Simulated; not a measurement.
# SrMg2Sb2: single-point calculation

System: SrMg2Sb2 (P-3m1, 5 atoms in the cell).
Method: DFT PBEsol, scalar-relativistic, plane waves, PAW, no spin polarisation.

The structure derives from an entry of the Crystallography Open Database. Figures and captions count atoms from 1; the log counts them from 0 in places.

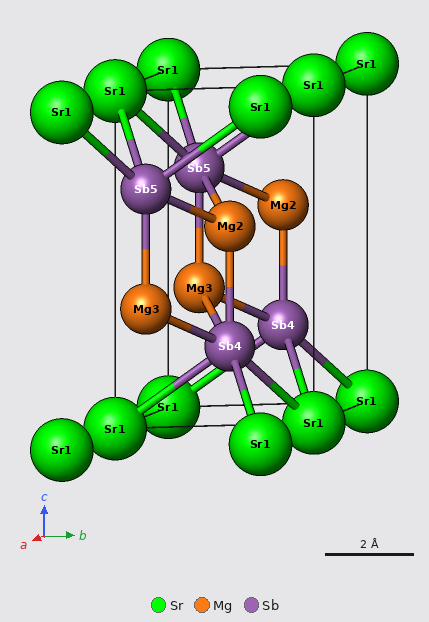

**Figure 1.** The input geometry (ball-and-stick view of the cell of the calculation, repeated 2 × 1 × 1, seen slightly off an axis; atoms are numbered from 1 in the order of the input). Near neighbours in the crystal (not all of them lie inside the picture): Sr has 6 Sb at 3.35 Å; Mg has 4 Sb at 2.75 to 2.91 Å; Sb has 4 Mg at 2.75 to 2.91 Å and 3 Sr at 3.35 Å.

### Input file
```yaml
crystal:
  lattice:
    - [4.6948499939, 0.0, 0.0]
    - [-2.347424997, 4.0658593617, 0.0]
    - [0.0, 0.0, 7.7508023866]
  atoms:
    - { symbol: Sr, position: [0.0, 0.0, 0.0] }
    - { symbol: Mg, position: [0.3333333333, 0.6666666667, 0.6089693992] }
    - { symbol: Mg, position: [0.6666666667, 0.3333333333, 0.3910306008] }
    - { symbol: Sb, position: [0.3333333333, 0.6666666667, 0.2539742978] }
    - { symbol: Sb, position: [0.6666666667, 0.3333333333, 0.7460257022] }
basis:
  ecutwfc: 520.0
kpoints:
  mp_grid: { grid: [9, 9, 4] }
hamiltonian:
  xc: pbesol
scf:
  occupations: { method: gaussian, width: 0.05 }
output:
  forces: true
  stress: true
  eigenvalues: true
  write_density: true
  write_potential: true
  elf: true
  volumetric_format: npy
```

Launch command:
```bash
dft run input.yaml --threads 1 --pin off --max-ram 2048MiB --backend cpu --events-out ev --progress --plain --runs-dir out
```

### What the program printed
```
Engine: dft, aarch64-unknown-linux-gnu
Pseudopotentials: kind: paw
Pseudopotential: Sr, paw, valence charge 10, recommended cutoff 420 eV (normal), Sr.paw
Pseudopotential: Mg, paw, valence charge 10, recommended cutoff 420 eV (normal), Mg.paw
Pseudopotential: Sb, paw, valence charge 15, recommended cutoff 420 eV (normal), Sb.paw
Functional definition: PBEsol
  exchange = pbesol_x
  correlation = pbesol_c
Crystal: 5 atoms, lattice volume = 147.952 Å³
Basis set: ecut = 520 eV, 3983 PW (Γ), exchange–correlation on 72×72×120 points (8 copies of the dense FFT grid, shifted against one another)
Bands: 36, of which v1, the nominal top of the filled ones, is band 30 counted from 1 (29 counted from 0)
Symmetry: 12 space group operations
Space group: P-3m1 (ITA 164), of the structure as read, at distance tolerance 5.3e-5 Å
k-points: 43 of 324
Non-local potential: Sr, projectors of the file, l = 0: 3, l = 1: 2, l = 2: 2
Non-local potential: Mg, projectors of the file, l = 0: 3, l = 1: 2, l = 2: 1
Non-local potential: Sb, projectors of the file, l = 0: 2, l = 1: 2, l = 2: 2, l = 3: 2
PAW form: soft (Blöchl's): semilocal exchange-correlation on the pseudo side does not see the compensation charge
PAW frozen core: Sr, regenerated for the run's functional, and the local potential with it (the file was generated under x = pbe(κ = 0.804, μ = 0.2195149727645171), c = pbe(β = 0.06672455060314922))
PAW frozen core: Mg, regenerated for the run's functional, and the local potential with it (the file was generated under x = pbe(κ = 0.804, μ = 0.2195149727645171), c = pbe(β = 0.06672455060314922))
PAW frozen core: Sb, regenerated for the run's functional, and the local potential with it (the file was generated under x = pbe(κ = 0.804, μ = 0.2195149727645171), c = pbe(β = 0.06672455060314922))
PAW one-centre angular grid: Sr, 110 points (default); XC on 64 Gauss nodes
PAW one-centre angular grid: Mg, 110 points (default); XC on 64 Gauss nodes
PAW one-centre angular grid: Sb, 590 points (default); XC on 64 Gauss nodes
Initial density: superposition of atomic densities (neutral atoms: chi_scale 0, normalization atom), corrected by the library's trained network
Initial wavefunctions: pseudopotential atomic-orbital guess
Functional: x = pbesol(κ = 0.804, μ = 0.12345679012345678), c = pbesol(β = 0.046)
SCF iter   1: F=—  HF=-20136.227505 eV  |F-HF|=—  |Δ(HF+E_count)|=         —  Δρ=2.99e-3  dr2=1.67e-2  ethr=1.77e-3  ⟨swp⟩=9.1  Hψ=8120  notcnv=0
preconditioner: auto → Resta (q_TF=auto, 2.347 Å⁻¹)  ε∞=4.3  [insulator: Δε(μ)=0.886 eV  Ē_g=6.713 eV  σ=0.050 eV  W_gap=1.00  n_scr=34 (ndim 8)  ℏωp=12.2 eV  f_vac=0.019  D(μ)=0.00/eV (n_scr^D=0)  ε∞_Penn≈4.3]
SCF iter   2: F=—  HF=-20136.224428 eV  |F-HF|=—  |Δ(HF+E_count)|=   3.08e-3  Δρ=1.66e-3  dr2=7.35e-3  ethr=2.79e-5  ⟨swp⟩=2.1  Hψ=2731  notcnv=0  defer=3
SCF iter   3: F=—  HF=-20136.223714 eV  |F-HF|=—  |Δ(HF+E_count)|=   7.14e-4  Δρ=4.56e-4  dr2=1.95e-3  ethr=1.22e-5  ⟨swp⟩=2.9  Hψ=2563  notcnv=0  defer=3
SCF iter   4: F=—  HF=-20136.223386 eV  |F-HF|=—  |Δ(HF+E_count)|=   3.28e-4  Δρ=2.10e-4  dr2=2.02e-4  ethr=3.25e-6  ⟨swp⟩=2.0  Hψ=1689  notcnv=0  defer=3
SCF iter   5: F=—  HF=-20136.223380 eV  |F-HF|=—  |Δ(HF+E_count)|=   5.35e-6  Δρ=5.67e-5  dr2=9.74e-6  ethr=3.37e-7  ⟨swp⟩=2.5  Hψ=2124  notcnv=0  defer=3
SCF iter   6: F=—  HF=-20136.223448 eV  |F-HF|=—  |Δ(HF+E_count)|=   6.80e-5  Δρ=2.15e-5  dr2=1.04e-6  ethr=1.62e-8  ⟨swp⟩=2.0  Hψ=2429  notcnv=0  defer=29
SCF iter   7: F=-20136.223449 eV  HF=-20136.223449 eV  |F-HF|=5.74e-9  |Δ(HF+E_count)|=   4.40e-7  Δρ=5.87e-6  dr2=9.59e-8  ethr=1.67e-10  ⟨swp⟩=14.4  Hψ=13891  notcnv=0
SCF 1 converged in 7 iterations: F = -20136.223449 eV  dr2 = 9.59e-8
  greatest PAW one-centre occupation: 1.000 electrons in one spin orbital (limit 2), on the Mg atom at site 2 (counted from 0), in its partial waves of l = 0
SCF converged after 7 iterations
Free energy (F): -20136.223449 eV
Harris-Foulkes:  -20136.223449 eV  (|F-HF|=5.74e-9)
Internal energy: -20136.223449 eV  (E = F + TS)
E sigma→0 (E₀):  -20136.223449 eV
Fermi energy:    7.501114 eV
--- Per-component energies (eV) ---
  E_band       = -1178.873849
  E_kinetic    = 814.079156
  E_local      = -7689.438840  (includes V_loc(G=0)·N_el)
  E_nonlocal   = 1126.075320
  E_hartree    = 3045.439167
  E_xc         = -504.730838
  E_vxc        = -430.350810  (∫ρ·V_xc dr)
  E_paw        = -12209.833584  (= ΣΔE_a)
  E_vpaw       = -1090.119493  (= ΣTr[D̂ρ^β])
  E_aug_tail   = -0.000006  (compensation charges beyond the density's cutoff)
  E_ewald      = -4718.729609
  E_core_change = 0.915786  (= ΣΔE_core)
  E_smearing   = -0.000000  (= −TS)
  E_closure    = 0.000000  (closes the sum)
  Σ components = -20136.223449   (vs F -20136.223449, Δ=0.00e0)
--- Forces (eV/Å), atoms counted from 1 ---
  atom   1  Sr    -0.00000000     0.00000000     0.00000000
  atom   2  Mg     0.00000000     0.00000000     0.73311358
  atom   3  Mg    -0.00000000    -0.00000000    -0.73311358
  atom   4  Sb     0.00000000    -0.00000000    -0.22184731
  atom   5  Sb    -0.00000000     0.00000000     0.22184731
  max |Σ_I F_I| component: 1.39e-17 eV/Å
--- Stress (GPa, compression-positive) ---
       -0.294611      -0.000000       0.000000
       -0.000000      -0.294611       0.000000
        0.000000       0.000000       1.645465
  P = ⅓ Tr σ = 0.3521 GPa (3.521 kbar)
--- Band table (eV; the first three rows and the last of 43) ---
  k-point 0: bands = ["-68.5101", "-68.5086", "-35.4577", "-35.4577", "-35.4498", "-35.4498", "-35.4491", "-35.4437", "-28.2135", "-20.7281", "-20.7280", "-20.7250", "-20.7250", "-20.7245", "-20.7245", "-20.7038", "-20.7038", "-20.7035", "-20.7035", "-10.2962", "-10.2341", "-10.2341", "-2.5560", "-1.5411", "2.9653", "5.9722", "5.9722", "6.8277", "7.0419", "7.0419", "8.6091", "8.6920", "9.4507", "9.9254", "9.9254", "10.2450"]
  k-point 1: bands = ["-68.5101", "-68.5086", "-35.4577", "-35.4577", "-35.4498", "-35.4498", "-35.4491", "-35.4437", "-28.2135", "-20.7282", "-20.7279", "-20.7251", "-20.7251", "-20.7243", "-20.7243", "-20.7038", "-20.7038", "-20.7034", "-20.7034", "-10.2964", "-10.2341", "-10.2341", "-2.4512", "-1.7136", "3.3576", "5.8611", "6.0830", "6.0830", "6.8180", "6.8180", "8.6221", "9.2718", "9.8448", "9.8448", "10.0212", "10.4962"]
  k-point 2: bands = ["-68.5101", "-68.5086", "-35.4577", "-35.4577", "-35.4498", "-35.4498", "-35.4491", "-35.4437", "-28.2135", "-20.7282", "-20.7279", "-20.7253", "-20.7253", "-20.7242", "-20.7242", "-20.7039", "-20.7039", "-20.7034", "-20.7034", "-10.2967", "-10.2341", "-10.2341", "-2.2634", "-1.9646", "4.0965", "4.8032", "6.3401", "6.3401", "6.4628", "6.4628", "8.6514", "9.3752", "9.7100", "9.7100", "11.1792", "11.3305"]
  k-point 42: bands = ["-68.5094", "-68.5094", "-35.4588", "-35.4560", "-35.4560", "-35.4488", "-35.4442", "-35.4442", "-28.2104", "-20.7274", "-20.7274", "-20.7251", "-20.7246", "-20.7246", "-20.7233", "-20.7030", "-20.7030", "-20.7030", "-20.7030", "-10.2941", "-10.2941", "-10.2663", "-1.4693", "-1.4693", "3.5187", "3.5187", "4.3507", "4.7208", "5.6988", "5.6988", "9.1246", "9.1246", "10.2727", "10.7111", "11.6300", "11.6300"]
```

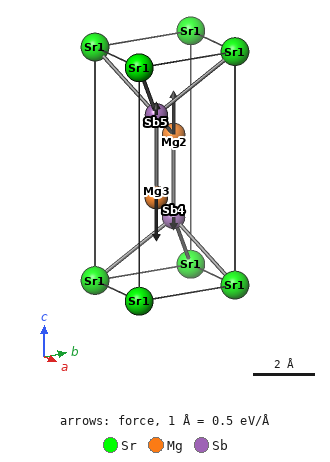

**Figure 2.** Forces on the atoms as black arrows (ball-and-stick view of the cell of the calculation, seen slightly off an axis; atoms are numbered from 1 in the order of the input). The largest act on Mg2, Mg3 (0.73 eV/Å); Sb4, Sb5 (0.22 eV/Å). The geometry is not a stationary point of this energy.

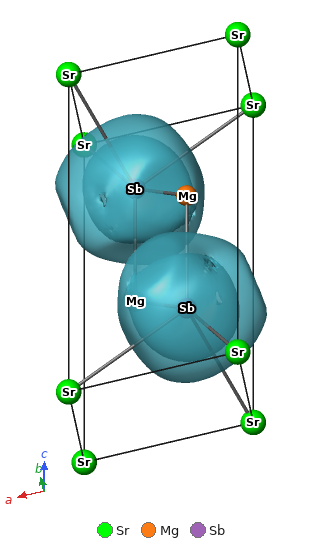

**Figure 3.** Isosurface of the ELF at 0.6 (cyan), seen at an oblique angle. Only the valence region is drawn (cores and ρ < 0.01 e/Å³ removed). Sticks mark near contacts. The outline is the cell set on symmetry axes. Values along the shortest contacts: Mg–Sb (2.75 Å): the ELF is about 0.70 at the midpoint. Sr–Sb (3.35 Å): the ELF peaks at about 0.65 in the valence shell of Sb, 1.4 Å from its nucleus, and drops to about 0.10 between the two atoms, as expected for ionic bonding with no shared pair. In a PAW calculation such maps are meaningful between the atoms, not at the nuclei.

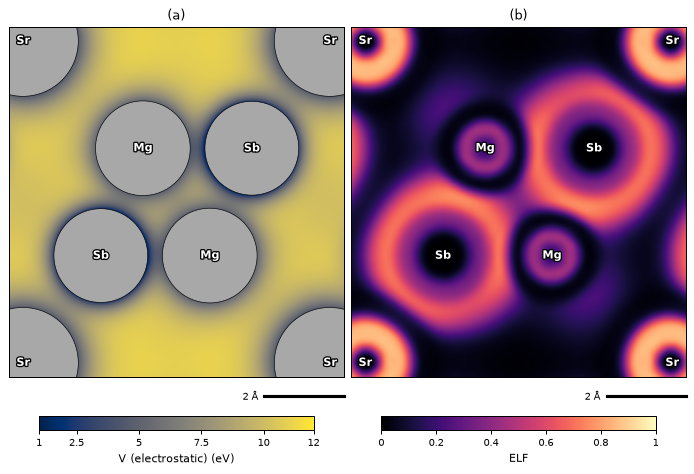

**Figure 4.** (a) electrostatic potential (local pseudopotential plus Hartree) felt by an electron; (b) electron localisation function on the (110) plane of the conventional cell. Grey discs, where drawn, cover atomic cores. The section cuts through Sr, Mg and Sb sites. Mg–Sb (2.75 Å): the ELF is about 0.70 at the midpoint. Sr–Sb (3.35 Å): the ELF peaks at about 0.65 in the valence shell of Sb, 1.4 Å from its nucleus, and drops to about 0.10 between the two atoms (a largely ionic contact). Mg–Sb (2.91 Å): the ELF is about 0.75 at the midpoint. The strong features right at Sr lie inside the PAW spheres (semicore, d or f shells) and say nothing about bonding. Outside the cores the potential energy rises away from the atoms and is highest about 2.7 Å from the nearest atoms; outside the discs it spans about 10 eV, and its zero is arbitrary.

### Summary

- outcome: converged
- space group (tolerance 0.01 Å): P-3m1 (164)
- electrons treated: 60
- free energy: −20136.2234 eV
- Fermi energy: 7.501 eV
- gap on the k-point mesh: 0.92 eV
- pressure: 0.35 GPa
- largest force (length of the vector): 0.733 eV/Å
- hardware: 1 thread of Arm Neoverse V2, 24 GiB of memory available, shared host
- wall time: 17 s
- peak memory: 0.53 GiB
